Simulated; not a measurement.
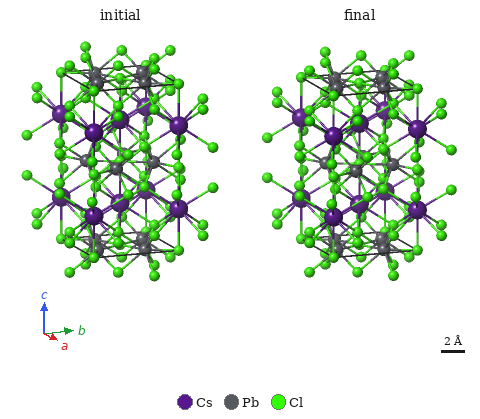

The structure of crystalline CsPb$_{2}$Cl$_{5}$ (built on the database structure type) before (left) and after (right) a relaxation, at one scale.

Style: ball-and-stick. Shown: the conventional cell (2 times the calculation's cell), slightly off an axis. Lengths and directions refer to the drawn axes.

Level of theory: DFT, r2SCAN, plane waves, PAW. Settings: plane-wave cutoff 500 eV; k-point mesh 4 × 4 × 4; occupations fermi dirac; smearing width 0.02 eV; no spin polarisation; cell and atoms relaxed; force threshold 0.005 eV/Å.

> Describe what moved and what it gained.

The largest moves relative to the cell, 0.043 Å, are those of Cl atoms. By element the largest moves are Cl 0.043 Å, Pb 0.020 Å. Cs stays in place. Cell: a = b 8.231 → 8.145 Å (−1.1 %), c 15.479 → 15.021 Å (−3.0 %). Volume −5.0 %. Some distances before and after: Cl–Cs 3.870 → 3.755 Å, Cl–Cs 3.703 → 3.620 Å, Cl–Pb 3.255 → 3.215 Å, Cl–Pb 3.059 → 3.033 Å. The space group stays I4/mcm (No. 140). The energy falls by 4.0 meV per atom in 5 accepted moves (6 points after the start). Largest force component: 0.072 eV/Å at the start, 0.0022 eV/Å at the end. Pressure: −0.93 GPa at the start and 0.00 GPa at the end. At 1 point the geometry stayed and the basis and grid were re-selected for the new cell (energy shift of 0.1 meV per atom at most each time).

Timing: the r2SCAN relaxation behind this (16 atoms in its input) took 54 s on one NVIDIA H100 GPU, with 2 threads of AMD EPYC 7R13 (Zen 3). The host was shared, so the time is rough. The program was a development build.
